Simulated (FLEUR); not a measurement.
# Energy of ZnO along an even scaling of the cell

System: ZnO (P6₃mc, 4 atoms in the cell).
Method: Kohn-Sham DFT of a periodic cell, PBE, all-electron, no spin polarisation (FLEUR MaX-R8.1 (later development tree)).

The 7 runs differ only in the geometry, by an even scaling of the cell at fixed fractional positions. The structure derives from an entry of the Crystallography Open Database.

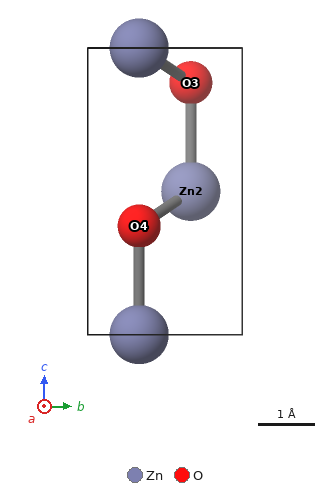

Figure 1. The structure of run 4 (ball-and-stick view of the cell of the calculation, along the a axis; atoms are numbered from 1 in the order of the input).

**Input of run 4**
```
<?xml version="1.0" encoding="UTF-8" standalone="no"?>
<fleurInput fleurInputVersion="0.39">
   <comment>
      ZnO                                                                                                 
   </comment>
   <calculationSetup>
      <cutoffs Kmax="5.16" Gmax="16.0" GmaxXC="16.0" numbands="0"/>
      <scfLoop itmax="60" minDistance="0.00001" maxIterBroyd="15" imix="Anderson" alpha="0.05" precondParam="0.0" spinf="2.0" sdNocoIR="T"/>
      <coreElectrons ctail="T" frcor="F" kcrel="0" coretail_lmax="0"/>
      <xcFunctional name="pbe" relativisticCorrections="F"/>
      <magnetism jspins="1"/>
      <soc l_soc="F" theta="0.0" phi="0.0" spav="F"/>
      <expertModes spex="0" secvar="F"/>
      <geometryOptimization l_f="T" forcealpha="1.0" forcemix="BFGS" epsdisp="0.0005" epsforce="0.0002"/>
      <ldaU l_linMix="F" mixParam="0.05" spinf="1.0"/>
   </calculationSetup>
   <cell>
      <bzIntegration valenceElectrons="52.0" mode="hist" fermiSmearingEnergy="0.00183747">
         <kPointListSelection listName="default-1"/>
         <!-- k-points included here -->
         <xi:include xmlns:xi="http://www.w3.org/2001/XInclude" href="kpts.xml"> </xi:include>
      </bzIntegration>
      <!-- symmetry operations included here -->
      <xi:include xmlns:xi="http://www.w3.org/2001/XInclude" href="sym.xml"> </xi:include>
      <bulkLattice scale="1.0">
         <bravaisMatrix>
            <row-1>    6.1403022144717765     0.0000000000000000     0.0000000000000000</row-1>
            <row-2>   -3.0701511072358882     5.3176577046085951     0.0000000000000000</row-2>
            <row-3>    0.0000000000000000     0.0000000000000000     9.8373642943653401</row-3>
         </bravaisMatrix>
      </bulkLattice>
   </cell>
   <atomSpecies>
      <species name="Zinc (Zn)" element="Zn" atomicNumber="30">
         <mtSphere radius="1.9" gridPoints="649" logIncrement="0.019"/>
         <atomicCutoffs lmax="8" lnonsphr="6"/>
         <electronConfig flipSpins="F">
            <coreConfig>(1s1/2) (2s1/2) (2p1/2) (2p3/2)</coreConfig>
            <valenceConfig>(3s1/2) (3p1/2) (3p3/2) (4s1/2) (3d3/2) (3d5/2)</valenceConfig>
         </electronConfig>
         <energyParameters s="4" p="4" d="3" f="4"/>
         <lo type="SCLO" l="0" n="3" eDeriv="0"/>
         <lo type="SCLO" l="1" n="3" eDeriv="0"/>
         <lo type="SCLO" l="1" n="3" eDeriv="1"/>
         <lo type="HELO" l="2" n="4" eDeriv="0"/>
         <lo type="HELO" l="2" n="4" eDeriv="1"/>
         <lo type="SCLO" l="3" n="4" eDeriv="2"/>
      </species>
      <species name="Oxygen (O)" element="O" atomicNumber="8">
         <mtSphere radius="1.45" gridPoints="497" logIncrement="0.021"/>
         <atomicCutoffs lmax="8" lnonsphr="6"/>
         <electronConfig flipSpins="F">
            <coreConfig>(1s1/2)</coreConfig>
            <valenceConfig>(2s1/2) (2p1/2) (2p3/2)</valenceConfig>
            <stateOccupation state="(2p1/2)" spinUp="0.666667" spinDown="0.666667"/>
            <stateOccupation state="(2p3/2)" spinUp="1.333333" spinDown="1.333333"/>
         </electronConfig>
         <energyParameters s="2" p="2" d="3" f="4"/>
         <lo type="SCLO" l="0" n="2" eDeriv="2"/>
         <lo type="SCLO" l="1" n="2" eDeriv="2"/>
         <lo type="SCLO" l="2" n="3" eDeriv="2"/>
      </species>
   </atomSpecies>
   <atomGroups>
      <atomGroup species="Zinc (Zn)">
         <relPos label="                   1">-1.000/3.000 1.000/3.000 .0000000000</relPos>
         <relPos label="                   2">1.000/3.000 -1.000/3.000 1.000/2.000</relPos>
         <force calculate="T" relaxXYZ="TTT"/>
      </atomGroup>
      <atomGroup species="Oxygen (O)">
         <relPos label="                   3">1.000/3.000 -1.000/3.000 -.1209900000</relPos>
         <relPos label="                   4">-1.000/3.000 1.000/3.000 .3790100000</relPos>
         <force calculate="T" relaxXYZ="TTT"/>
      </atomGroup>
   </atomGroups>
   <output dos="F" band="F" slice="F">
      <checks vchk="F" cdinf="F"/>
      <bandDOS minEnergy="-.5*Htr" maxEnergy="0.5*Htr" sigma="0.015" storeEVData="T"/>
      <vacuumDOS vacdos="F" integ="F" star="F" nstars="0" locx1="0.0" locy1="0.0" locx2="0.0" locy2="0.0" nstm="0" tworkf="0.0"/>
      <unfoldingBand unfoldBand="F" supercellX="1" supercellY="1" supercellZ="1"/>
      <plotting iplot="0" polar="F">
         <plot TwoD="T" vec1="  1.0  0.0  0.0" vec2="  0.0  1.0  0.0" vec3="  0.0  0.0  1.0" zero="  0.0  0.0  0.0" file="plot"/>
      </plotting>
      <chargeDensitySlicing numkpt="0" minEigenval="0.0" maxEigenval="0.0" nnne="0" pallst="F"/>
      <specialOutput eonly="F"/>
      <moessbauerParams electricFieldGradient="T" isomerShift="T" coreHyperfine="T" valenceHyperfine="T"/>
      <magneticCircularDichroism mcd="F" energyLo="-10.0" energyUp="0.0"/>
   </output>
  <!-- We include the file relax.xml here to enable relaxations (see documentation) -->
  <xi:include xmlns:xi="http://www.w3.org/2001/XInclude" href="relax.xml"> <xi:fallback/> </xi:include>
</fleurInput>
```

Command:
```bash
inpgen -f crystal.txt -profile fastHighL; fleur_MPI
```

Run 5 has the same physical settings and fractional positions; its lattice vectors (Å) are:
```
   3.270827    0.000000    0.000000
  -1.635414    2.832619    0.000000
   0.000000    0.000000    5.240185
```

**Results, with one run withheld**

```csv
run,volume per atom (Å³),"free energy per atom, from the lowest run given (meV)",gap on the mesh (eV)
1,11.186,49.93,0.91
2,11.424,29.99,0.88
3,11.662,15.52,0.85
4,11.900,5.98,0.82
5,12.138,?,?
6,12.376,0.00,0.76
7,12.614,2.65,0.73
```

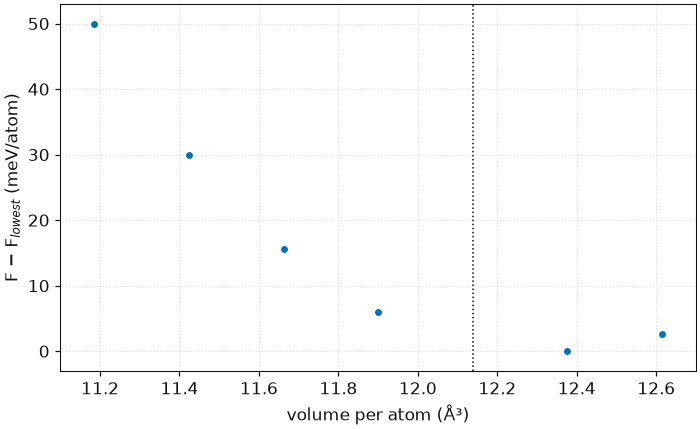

Figure 2. Free energy per atom of the runs given; the dotted line marks run 5.

What should run 5 give?

A cubic polynomial in V^(−2/3) (the Birch–Murnaghan form), fitted to the 6 runs given, misses them by at most 0.02 meV per atom. With x = V^(−2/3) − 0.19247 Å⁻², it reads F = 7.8606 + 3213 x + 3.2379e+05 x² + 1.5704e+05 x³ (meV per atom). At run 5 it gives 0.97 meV per atom, and the run itself gives 1.01. The fit has its minimum at 12.318 Å³ per atom, where V d²F/dV² gives 131 GPa. Cell shape and fractional positions are held, so this is the stiffness under even scaling; the relaxed bulk modulus wasn't computed. The gap on the mesh goes, without turning, from 0.91 eV in run 1 to 0.73 eV in run 7; run 5 has 0.79 eV. These are gaps of this functional on this mesh, which can miss the band edges; they aren't the measured gap.

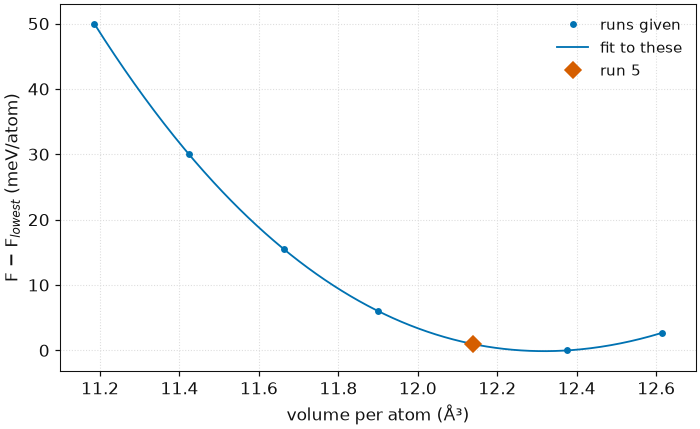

Figure 3. The fit and the withheld run.

**Output (run 5)**
```
Welcome to FLEUR        (www.flapw.de)
      MaX-Release 8.1          (www.max-centre.eu)

 ========== k-point set info ==========
 Selected k-point list: default-1
 k-point list type: mesh
 9 x 9 x 5
 Number of k points: 36

 ------------Calculation Setup---------------------------
 Number of MPI-tasks      :            1
 Number of PE/node        :            1
 Number of OMP-threads    :            1
 Most efficient MPI parallelization for:
           1           2           3           4           6           9          12          18          36
 Additional eigenvalue parallelization possible
 Number of basis functions:          942
 Approximate size of matrices (H+S) per k-point:         0.026 GB
 --------------------------------------------------------

 Iteration:     1   Distance:      23.66939267 me/bohr^3

 Iteration:     2   Distance:      19.91832331 me/bohr^3

 Iteration:     3   Distance:       7.41867800 me/bohr^3

 Iteration:     4   Distance:       5.44350935 me/bohr^3

 Iteration:     5   Distance:       3.92779276 me/bohr^3

 Iteration:     6   Distance:       0.59721702 me/bohr^3

 Iteration:     7   Distance:       0.55980397 me/bohr^3

 Iteration:     8   Distance:       0.06933600 me/bohr^3

 Iteration:     9   Distance:       0.04827025 me/bohr^3

 Iteration:    10   Distance:       0.01578251 me/bohr^3

 Iteration:    11   Distance:       0.00576292 me/bohr^3

 Iteration:    12   Distance:       0.00103586 me/bohr^3

 Iteration:    13   Distance:       0.00018291 me/bohr^3

 Iteration:    14   Distance:       0.00041681 me/bohr^3

 Iteration:    15   Distance:       0.00003463 me/bohr^3

 Iteration:    16   Distance:       0.00002866 me/bohr^3

 Iteration:    17   Distance:       0.00001051 me/bohr^3

 Iteration:    18   Distance:       0.00000290 me/bohr^3

 ********************************************************************
 Run finished successfully
 Stop message:
   all done
 ********************************************************************
```

Wall times with 4 atoms in the input: PBE equation of state (6 runs), 4.3 to 6 min each; PBE single point, 6 min. They ran on one thread of Arm Neoverse V2. Each time covers all that its run computed. The hosts were shared with other jobs, which can slow a run.
